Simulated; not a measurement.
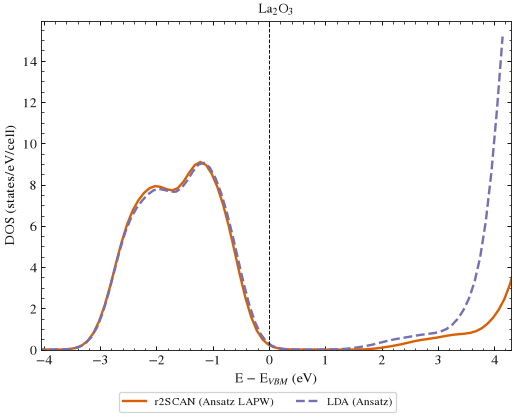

Total densities of states of La₂O₃, space group P321 (No. 150), 5 atoms in the cell (a = 6.370 Å, c = 3.290 Å (hexagonal axes)), by two methods on the same cell. The DOS curves are built from the levels of the k mesh with Gaussians 0.55 eV wide, which also blur the band edges; ripples of that width can come from the mesh. Each is counted from its own valence-band top.

Q: How do the methods compare?

A: r2SCAN (LAPW) gives a gap of 1.96 eV and LDA gives a gap of 1.50 eV.

Settings. r2SCAN (LAPW): all-electron LAPW, no spin polarisation, no spin-orbit coupling, 5×5×8 k mesh, Fermi-Dirac smearing of 0.05 eV. LDA: built-in PAW, no spin polarisation, no spin-orbit coupling, 5×5×8 k mesh, 420 eV cutoff, Fermi-Dirac smearing of 0.05 eV.

Gaps are the smallest over all k points computed. The two runs differ in basis as well. The cell is at −5 GPa in LDA and −1 GPa in r2SCAN (LAPW). Spin-orbit coupling is left out, which matters for La. Semilocal functionals put the empty 4f levels of La too low. LDA, GGA and most meta-GGA functionals understate gaps. The usual form of La2O3 is the A type (P-3m1). LDA: the PAW data sets were made with another functional.

Wall-clock times with 5 atoms in the input: r2SCAN band structure, 28 s on 4 threads of AMD EPYC 7R43 (Zen 3); LDA band structure, 30 s on one thread of Intel Xeon at 2.3 GHz. The times give a sense of scale, and aren't a controlled comparison. The hosts were shared, so the times are rough. The program was a development build.
